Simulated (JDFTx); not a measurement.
Geometry relaxation, with input and output: Nb₂AlC (part 3 of 3)

Nb₂AlC (P6₃/mmc, 8 atoms in the cell); Kohn-Sham DFT of a periodic cell, PBEsol, PseudoDojo-SR-PBEsol-0.4.1-standard, no spin polarisation (JDFTx 1.7.0 (patched build)); cutoff 1115.67 eV, 5×5×1 k-mesh, fermi-dirac of 0.05 eV. The structure derives from a Materials Project entry.

Geometry of the input (Å; fractional positions):
```
3.1226  0.0000  0.0000
-1.5613  2.7042  0.0000
0.0000  0.0000  13.9381
Nb 0.3333  0.6667  0.4103
Nb 0.6667  0.3333  0.9103
Nb 0.6667  0.3333  0.5897
Nb 0.3333  0.6667  0.0897
Al 0.6667  0.3333  0.2500
Al 0.3333  0.6667  0.7500
C  0.0000  0.0000  0.5000
C  0.0000  0.0000  0.0000
```

What the program printed, continued
```
#--- Lowdin population analysis ---
# oxidation-state Nb +0.392 +0.392 +0.392 +0.392
# oxidation-state Al -0.160 -0.160
# oxidation-state C -0.499 -0.499

-------- Electronic minimization -----------
Will mix electronic density at each iteration.
	FillingsUpdate:  mu: +0.550875944  nElectrons: 66.000000
	FillingsUpdate:  mu: +0.550265187  nElectrons: 66.000000
SCF: Cycle:  0   F: -245.703159265279396   dF: -4.709e-06   |Residual|: 3.364e-04   |deigs|: 2.613e-06
	FillingsUpdate:  mu: +0.550281844  nElectrons: 66.000000
SCF: Cycle:  1   F: -245.703159552370266   dF: -2.871e-07   |Residual|: 1.380e-04   |deigs|: 3.457e-05
	FillingsUpdate:  mu: +0.550291910  nElectrons: 66.000000
[... 4 further cycles ...]
SCF: Cycle:  6   F: -245.703159616846023   dF: -5.631e-10   |Residual|: 1.543e-06   |deigs|: 1.808e-06
	FillingsUpdate:  mu: +0.550289727  nElectrons: 66.000000
SCF: Cycle:  7   F: -245.703159617199361   dF: -3.533e-10   |Residual|: 8.829e-07   |deigs|: 2.011e-06
SCF: Converged (|Delta E|<1.000000e-09 for 2 iters).

Setting wave functions to eigenvectors of Hamiltonian
# Lattice vectors:
R =
[      5.83685     -2.91843            0  ]
[            0      5.05486            0  ]
[            0            0      26.1486  ]
unit cell volume = 771.501

# Strain tensor in Cartesian coordinates:
[   -0.0108372            0            0  ]
[            0   -0.0108372            0  ]
[            0            0  -0.00723406  ]

# Stress tensor in Cartesian coordinates [Eh/a0^3]:
[ -3.28591e-06            0            0  ]
[            0 -3.28591e-06            0  ]
[            0            0 -1.65734e-06  ]

# Ionic positions in lattice coordinates:
ion Nb   0.333333333333333   0.666666666666667   0.410527680734332 1
ion Nb   0.666666666666667   0.333333333333333   0.910527680734332 1
ion Nb   0.666666666666667   0.333333333333333   0.589472319265668 1
ion Nb   0.333333333333333   0.666666666666667   0.089472319265668 1
ion Al   0.666666666666667   0.333333333333333   0.250000000000000 1
ion Al   0.333333333333333   0.666666666666667   0.750000000000000 1
ion C  -0.000000000000000  -0.000000000000000   0.500000000000000 1
ion C   0.000000000000000   0.000000000000000  -0.000000000000000 1

# Forces in Cartesian coordinates:
force Nb   0.000000000000000  -0.000000000000000   0.000196002907459 1
force Nb   0.000000000000000  -0.000000000000000   0.000196002907468 1
force Nb   0.000000000000000  -0.000000000000000  -0.000196002907468 1
force Nb   0.000000000000000  -0.000000000000000  -0.000196002907459 1
force Al  -0.000000000000000   0.000000000000000   0.000000000000000 1
force Al   0.000000000000000   0.000000000000000   0.000000000000000 1
force C   0.000000000000000   0.000000000000000  -0.000000000000000 1
force C   0.000000000000000   0.000000000000000   0.000000000000000 1

# Energy components:
   Eewald =     -175.5755703261160363
       EH =       65.9124909310635161
     Eloc =     -211.6345244054186310
      Enl =       31.6590993942401013
      Exc =      -58.4626241291586979
 Exc_core =       20.1305663354233424
       KE =       82.2690034074107359
-------------------------------------
     Etot =     -245.7015587925556872
       TS =        0.0016008246436819
-------------------------------------
        F =     -245.7031596171993613

LatticeMinimize: Iter:   6  F: -245.703159617199361  |grad|_K:  5.680e-04  alpha:  1.000e+00  linmin: -6.597e-01

#--- Lowdin population analysis ---
# oxidation-state Nb +0.392 +0.392 +0.392 +0.392
# oxidation-state Al -0.161 -0.161
# oxidation-state C -0.499 -0.499

-------- Electronic minimization -----------
Will mix electronic density at each iteration.
	FillingsUpdate:  mu: +0.550289727  nElectrons: 66.000000
	FillingsUpdate:  mu: +0.549976428  nElectrons: 66.000000
SCF: Cycle:  0   F: -245.703159079689669   dF: -4.159e-07   |Residual|: 3.710e-04   |deigs|: 2.169e-06
	FillingsUpdate:  mu: +0.549992709  nElectrons: 66.000000
SCF: Cycle:  1   F: -245.703160250950475   dF: -1.171e-06   |Residual|: 1.465e-04   |deigs|: 5.043e-05
	FillingsUpdate:  mu: +0.550003106  nElectrons: 66.000000
[... 4 further cycles ...]
SCF: Cycle:  6   F: -245.703160596963414   dF: -8.792e-10   |Residual|: 3.457e-06   |deigs|: 1.597e-06
	FillingsUpdate:  mu: +0.549998492  nElectrons: 66.000000
SCF: Cycle:  7   F: -245.703160597299473   dF: -3.361e-10   |Residual|: 1.689e-06   |deigs|: 1.444e-06
SCF: Converged (|Delta E|<1.000000e-09 for 2 iters).

Setting wave functions to eigenvectors of Hamiltonian
# Lattice vectors:
R =
[      5.83802     -2.91901            0  ]
[            0      5.05588            0  ]
[            0            0      26.1516  ]
unit cell volume = 771.901

# Strain tensor in Cartesian coordinates:
[   -0.0106388            0            0  ]
[            0   -0.0106388            0  ]
[            0            0  -0.00711791  ]

# Stress tensor in Cartesian coordinates [Eh/a0^3]:
[  1.69355e-07            0            0  ]
[            0  1.69355e-07            0  ]
[            0            0   4.1695e-07  ]

# Ionic positions in lattice coordinates:
ion Nb   0.333333333333333   0.666666666666667   0.410551749708386 1
ion Nb   0.666666666666667   0.333333333333333   0.910551749708386 1
ion Nb   0.666666666666667   0.333333333333333   0.589448250291614 1
ion Nb   0.333333333333333   0.666666666666667   0.089448250291614 1
ion Al   0.666666666666667   0.333333333333333   0.250000000000000 1
ion Al   0.333333333333333   0.666666666666667   0.750000000000000 1
ion C  -0.000000000000000  -0.000000000000000   0.500000000000000 1
ion C   0.000000000000000   0.000000000000000  -0.000000000000000 1

# Forces in Cartesian coordinates:
force Nb   0.000000000000000   0.000000000000000   0.000152097706404 1
force Nb   0.000000000000000   0.000000000000000   0.000152097706400 1
force Nb   0.000000000000000   0.000000000000000  -0.000152097706400 1
force Nb  -0.000000000000000  -0.000000000000000  -0.000152097706404 1
force Al   0.000000000000000   0.000000000000000   0.000000000000000 1
force Al  -0.000000000000000   0.000000000000000  -0.000000000000000 1
force C  -0.000000000000000  -0.000000000000000   0.000000000000000 1
force C  -0.000000000000000  -0.000000000000000   0.000000000000000 1

# Energy components:
   Eewald =     -175.5177761829309304
       EH =       65.9482550231633553
     Eloc =     -211.7250172716541670
      Enl =       31.6585797415831252
      Exc =      -58.4609958109943619
 Exc_core =       20.1305663210366710
       KE =       82.2648279408105481
-------------------------------------
     Etot =     -245.7015602389857349
       TS =        0.0016003583137372
-------------------------------------
        F =     -245.7031605972994726

LatticeMinimize: Iter:   7  F: -245.703160597299473  |grad|_K:  3.068e-04  alpha:  1.000e+00  linmin: -4.710e-01

#--- Lowdin population analysis ---
# oxidation-state Nb +0.392 +0.392 +0.392 +0.392
# oxidation-state Al -0.161 -0.161
# oxidation-state C -0.500 -0.500

-------- Electronic minimization -----------
Will mix electronic density at each iteration.
	FillingsUpdate:  mu: +0.549998492  nElectrons: 66.000000
	FillingsUpdate:  mu: +0.549915309  nElectrons: 66.000000
SCF: Cycle:  0   F: -245.703159489227431   dF: +8.657e-07   |Residual|: 3.261e-04   |deigs|: 2.008e-06
	FillingsUpdate:  mu: +0.549924588  nElectrons: 66.000000
SCF: Cycle:  1   F: -245.703160560296766   dF: -1.071e-06   |Residual|: 1.154e-04   |deigs|: 3.990e-05
	FillingsUpdate:  mu: +0.549929323  nElectrons: 66.000000
[... 4 further cycles ...]
SCF: Cycle:  6   F: -245.703160790145148   dF: -2.509e-10   |Residual|: 2.234e-06   |deigs|: 1.005e-06
	FillingsUpdate:  mu: +0.549925924  nElectrons: 66.000000
SCF: Cycle:  7   F: -245.703160790334380   dF: -1.892e-10   |Residual|: 7.704e-07   |deigs|: 1.875e-06
SCF: Converged (|Delta E|<1.000000e-09 for 2 iters).

Setting wave functions to eigenvectors of Hamiltonian
# Lattice vectors:
R =
[      5.83831     -2.91915            0  ]
[            0      5.05612            0  ]
[            0            0       26.153  ]
unit cell volume = 772.015

# Strain tensor in Cartesian coordinates:
[   -0.0105906            0            0  ]
[            0   -0.0105906            0  ]
[            0            0  -0.00706747  ]

# Stress tensor in Cartesian coordinates [Eh/a0^3]:
[  8.36937e-07            0            0  ]
[            0  8.36937e-07            0  ]
[            0            0  2.11304e-07  ]

# Ionic positions in lattice coordinates:
ion Nb   0.333333333333333   0.666666666666667   0.410574018549760 1
ion Nb   0.666666666666667   0.333333333333333   0.910574018549760 1
ion Nb   0.666666666666667   0.333333333333333   0.589425981450240 1
ion Nb   0.333333333333333   0.666666666666667   0.089425981450240 1
ion Al   0.666666666666667   0.333333333333333   0.250000000000000 1
ion Al   0.333333333333333   0.666666666666667   0.750000000000000 1
ion C   0.000000000000000   0.000000000000000   0.500000000000000 1
ion C  -0.000000000000000  -0.000000000000000  -0.000000000000000 1

# Forces in Cartesian coordinates:
force Nb   0.000000000000000   0.000000000000000   0.000052949297683 1
force Nb   0.000000000000000  -0.000000000000000   0.000052949297683 1
force Nb   0.000000000000000  -0.000000000000000  -0.000052949297681 1
force Nb   0.000000000000000   0.000000000000000  -0.000052949297681 1
force Al   0.000000000000000   0.000000000000000   0.000000000000000 1
force Al   0.000000000000000   0.000000000000000   0.000000000000000 1
force C  -0.000000000000000  -0.000000000000000  -0.000000000000000 1
force C  -0.000000000000000  -0.000000000000000   0.000000000000000 1

# Energy components:
   Eewald =     -175.4794458529712244
       EH =       65.9803413592156005
     Eloc =     -211.7951573825926346
      Enl =       31.6583932126929142
      Exc =      -58.4607889936885030
 Exc_core =       20.1305663119561302
       KE =       82.2645320144224002
-------------------------------------
     Etot =     -245.7015593309653809
       TS =        0.0016014593689921
-------------------------------------
        F =     -245.7031607903343797

LatticeMinimize: Iter:   8  F: -245.703160790334380  |grad|_K:  1.458e-04  alpha:  1.000e+00  linmin: -4.770e-02
LatticeMinimize: Converged (|Delta F|<1.000000e-06 for 2 iters).

#--- Lowdin population analysis ---
# oxidation-state Nb +0.393 +0.393 +0.393 +0.393
# oxidation-state Al -0.161 -0.161
# oxidation-state C -0.500 -0.500

Dumping 'run.eigStats' ...
	eMin: -1.465983 at state 0 ( [ +0.000000 +0.000000 +0.000000 ] spin 0 )
	HOMO: +0.549884 at state 1 ( [ +0.000000 +0.200000 +0.000000 ] spin 0 )
	mu  : +0.549926
	LUMO: +0.550213 at state 4 ( [ +0.200000 +0.400000 +0.000000 ] spin 0 )
	eMax: +0.704376 at state 3 ( [ +0.200000 +0.200000 +0.000000 ] spin 0 )
	HOMO-LUMO gap: +0.000329
	Optical gap  : +0.017791 at state 1 ( [ +0.000000 +0.200000 +0.000000 ] spin 0 )
Done!
```

Trajectory as extended XYZ (Å, eV, eV/Å), 9 frames, from step=0 to step=8
```
8
Lattice="3.1226 0.0000 0.0000 -1.5613 2.7042 0.0000 0.0000 0.0000 13.9381" Properties=species:S:1:pos:R:3:forces:R:3 step=0 energy=-6685.85537
Nb    0.0000    1.8028    5.7181    0.0000   0.0000   0.3996
Nb    1.5613    0.9014   12.6871    0.0000   0.0000   0.3996
Nb    1.5613    0.9014    8.2199    0.0000   0.0000  -0.3996
Nb    0.0000    1.8028    1.2509    0.0000   0.0000  -0.3996
Al    1.5613    0.9014    3.4845    0.0000   0.0000   0.0000
Al    0.0000    1.8028   10.4535    0.0000   0.0000   0.0000
C     0.0000    0.0000    6.9690    0.0000   0.0000   0.0000
C     0.0000    0.0000    0.0000    0.0000   0.0000   0.0000
8
Lattice="3.1166 0.0000 0.0000 -1.5583 2.6990 0.0000 0.0000 0.0000 13.9113" Properties=species:S:1:pos:R:3:forces:R:3 step=1 energy=-6685.88360
Nb    0.0000    1.7993    5.7112    0.0000   0.0000   0.2467
Nb    1.5583    0.8997   12.6669    0.0000   0.0000   0.2467
Nb    1.5583    0.8997    8.2001    0.0000   0.0000  -0.2467
Nb    0.0000    1.7993    1.2444    0.0000   0.0000  -0.2467
Al    1.5583    0.8997    3.4778    0.0000   0.0000   0.0000
Al    0.0000    1.7993   10.4335    0.0000   0.0000   0.0000
C     0.0000    0.0000    6.9557    0.0000   0.0000   0.0000
C     0.0000    0.0000    0.0000    0.0000   0.0000   0.0000
8
Lattice="3.1016 0.0000 0.0000 -1.5508 2.6861 0.0000 0.0000 0.0000 13.8540" Properties=species:S:1:pos:R:3:forces:R:3 step=2 energy=-6685.91746
Nb    0.0000    1.7907    5.6941    0.0000   0.0000  -0.0606
Nb    1.5508    0.8954   12.6211    0.0000   0.0000  -0.0606
Nb    1.5508    0.8954    8.1599    0.0000   0.0000   0.0606
Nb    0.0000    1.7907    1.2329    0.0000   0.0000   0.0606
Al    1.5508    0.8954    3.4635    0.0000   0.0000   0.0000
Al    0.0000    1.7907   10.3905    0.0000   0.0000   0.0000
C     0.0000    0.0000    6.9270    0.0000   0.0000   0.0000
C     0.0000    0.0000    0.0000    0.0000   0.0000   0.0000
8
Lattice="3.0946 0.0000 0.0000 -1.5473 2.6800 0.0000 0.0000 0.0000 13.8368" Properties=species:S:1:pos:R:3:forces:R:3 step=3 energy=-6685.92208
Nb    0.0000    1.7867    5.6857    0.0000   0.0000  -0.0758
Nb    1.5473    0.8933   12.6041    0.0000   0.0000  -0.0758
Nb    1.5473    0.8933    8.1511    0.0000   0.0000   0.0758
Nb    0.0000    1.7867    1.2327    0.0000   0.0000   0.0758
Al    1.5473    0.8933    3.4592    0.0000   0.0000   0.0000
Al    0.0000    1.7867   10.3776    0.0000   0.0000   0.0000
C     0.0000    0.0000    6.9184    0.0000   0.0000   0.0000
C     0.0000    0.0000    0.0000    0.0000   0.0000   0.0000
8
Lattice="3.0886 0.0000 0.0000 -1.5443 2.6748 0.0000 0.0000 0.0000 13.8272" Properties=species:S:1:pos:R:3:forces:R:3 step=4 energy=-6685.92298
Nb    0.0000    1.7832    5.6794    0.0000   0.0000  -0.0746
Nb    1.5443    0.8916   12.5930    0.0000   0.0000  -0.0746
Nb    1.5443    0.8916    8.1478    0.0000   0.0000   0.0746
Nb    0.0000    1.7832    1.2342    0.0000   0.0000   0.0746
Al    1.5443    0.8916    3.4568    0.0000   0.0000   0.0000
Al    0.0000    1.7832   10.3704    0.0000   0.0000   0.0000
C     0.0000    0.0000    6.9136    0.0000   0.0000   0.0000
C     0.0000    0.0000    0.0000    0.0000   0.0000   0.0000
8
Lattice="3.0877 0.0000 0.0000 -1.5439 2.6741 0.0000 0.0000 0.0000 13.8332" Properties=species:S:1:pos:R:3:forces:R:3 step=5 energy=-6685.92345
Nb    0.0000    1.7827    5.6790    0.0000   0.0000  -0.0037
Nb    1.5439    0.8914   12.5956    0.0000   0.0000  -0.0037
Nb    1.5439    0.8914    8.1541    0.0000   0.0000   0.0037
Nb    0.0000    1.7827    1.2376    0.0000   0.0000   0.0037
Al    1.5439    0.8914    3.4583    0.0000   0.0000   0.0000
Al    0.0000    1.7827   10.3749    0.0000   0.0000   0.0000
C     0.0000    0.0000    6.9166    0.0000   0.0000   0.0000
C     0.0000    0.0000    0.0000    0.0000   0.0000   0.0000
8
Lattice="3.0887 0.0000 0.0000 -1.5444 2.6749 0.0000 0.0000 0.0000 13.8372" Properties=species:S:1:pos:R:3:forces:R:3 step=6 energy=-6685.92358
Nb    0.0000    1.7833    5.6806    0.0000   0.0000   0.0101
Nb    1.5444    0.8916   12.5992    0.0000   0.0000   0.0101
Nb    1.5444    0.8916    8.1567    0.0000   0.0000  -0.0101
Nb    0.0000    1.7833    1.2381    0.0000   0.0000  -0.0101
Al    1.5444    0.8916    3.4593    0.0000   0.0000   0.0000
Al    0.0000    1.7833   10.3779    0.0000   0.0000   0.0000
C     0.0000    0.0000    6.9186    0.0000   0.0000   0.0000
C     0.0000    0.0000    0.0000    0.0000   0.0000   0.0000
8
Lattice="3.0893 0.0000 0.0000 -1.5447 2.6755 0.0000 0.0000 0.0000 13.8388" Properties=species:S:1:pos:R:3:forces:R:3 step=7 energy=-6685.92360
Nb    0.0000    1.7836    5.6816    0.0000   0.0000   0.0078
Nb    1.5447    0.8918   12.6010    0.0000   0.0000   0.0078
Nb    1.5447    0.8918    8.1573    0.0000   0.0000  -0.0078
Nb    0.0000    1.7836    1.2379    0.0000   0.0000  -0.0078
Al    1.5447    0.8918    3.4597    0.0000   0.0000   0.0000
Al    0.0000    1.7836   10.3791    0.0000   0.0000   0.0000
C     0.0000    0.0000    6.9194    0.0000   0.0000   0.0000
C     0.0000    0.0000    0.0000    0.0000   0.0000   0.0000
8
Lattice="3.0895 0.0000 0.0000 -1.5447 2.6756 0.0000 0.0000 0.0000 13.8396" Properties=species:S:1:pos:R:3:forces:R:3 step=8 energy=-6685.92361
Nb    0.0000    1.7837    5.6822    0.0000   0.0000   0.0027
Nb    1.5448    0.8919   12.6020    0.0000   0.0000   0.0027
Nb    1.5448    0.8919    8.1574    0.0000   0.0000  -0.0027
Nb    0.0000    1.7837    1.2376    0.0000   0.0000  -0.0027
Al    1.5448    0.8919    3.4599    0.0000   0.0000   0.0000
Al    0.0000    1.7837   10.3797    0.0000   0.0000   0.0000
C     0.0000    0.0000    6.9198    0.0000   0.0000   0.0000
C     0.0000    0.0000    0.0000    0.0000   0.0000   0.0000
```

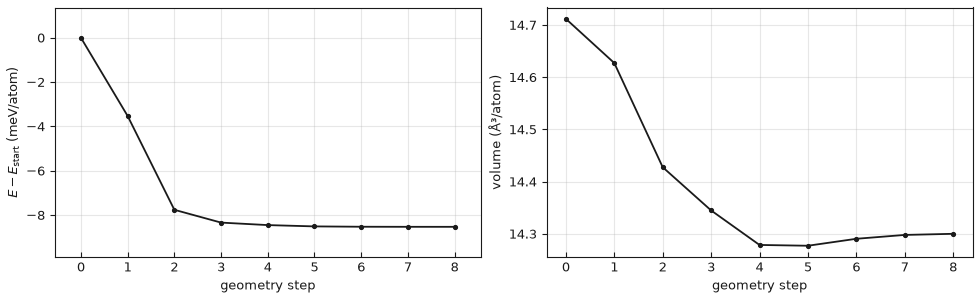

Fig. 1: Progress of the relaxation, step by step (steps are counted from 0).

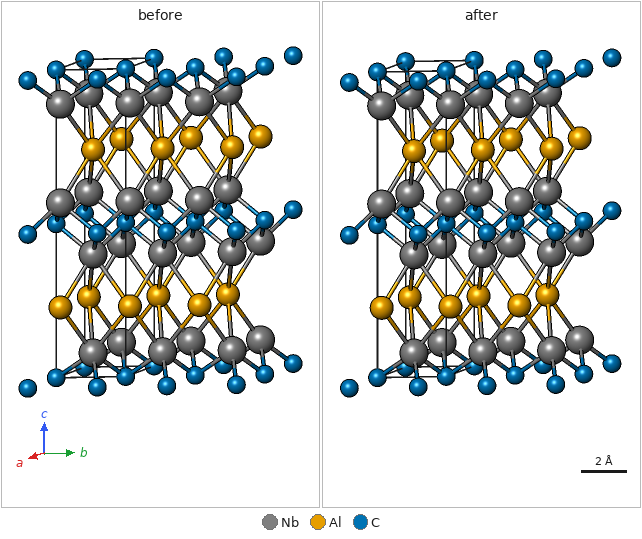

Fig. 2: Before (left) and after (right) the relaxation, at one scale (ball-and-stick view of the cell of the calculation, repeated 2 × 3 × 1, seen slightly off an axis). After 8 geometry steps the energy has fallen by 8.5 meV per atom. Largest force component: 0.4 eV/Å at the start, 0.0027 eV/Å at the end. The largest moves relative to the cell, 0.004 Å, are those of Nb1, Nb2, Nb3 and Nb4. Al and C stay in place. The volume changes by −2.8 %, with a 3.123 → 3.090 Å (−1.1 %), b 3.123 → 3.089 Å (−1.1 %), c 13.938 → 13.840 Å (−0.7 %). Among the contacts that change: Nb1–C7 2.194 → 2.171 Å, Nb1–Al5 2.870 → 2.850 Å. The space group stays P6_3/mmc (No. 194). (Atoms are counted from 1 in the order of the input.)

Key numbers

```csv
quantity,value
outcome,converged
space group (tolerance 0.01 Å),P6₃/mmc (194)
electrons treated,66
free energy,−6685.9236 eV
Fermi energy,14.964 eV
gap on the k-point mesh,none (metallic)
pressure,−0.02 GPa
final volume,114.40 Å³
largest force (length of the vector) at the end,0.003 eV/Å
final cell,"a = 3.090 Å, b = 3.089 Å, c = 13.840 Å, α = 90.00°, β = 90.00°, γ = 120.00°"
wall time,8.1 min
peak memory,0.29 GiB
```

Remarks

Points of doubt noted for this run: coarse mesh.

Hardware used: one thread of Intel Xeon 6975P-C (Granite Rapids). The host was shared with other jobs.
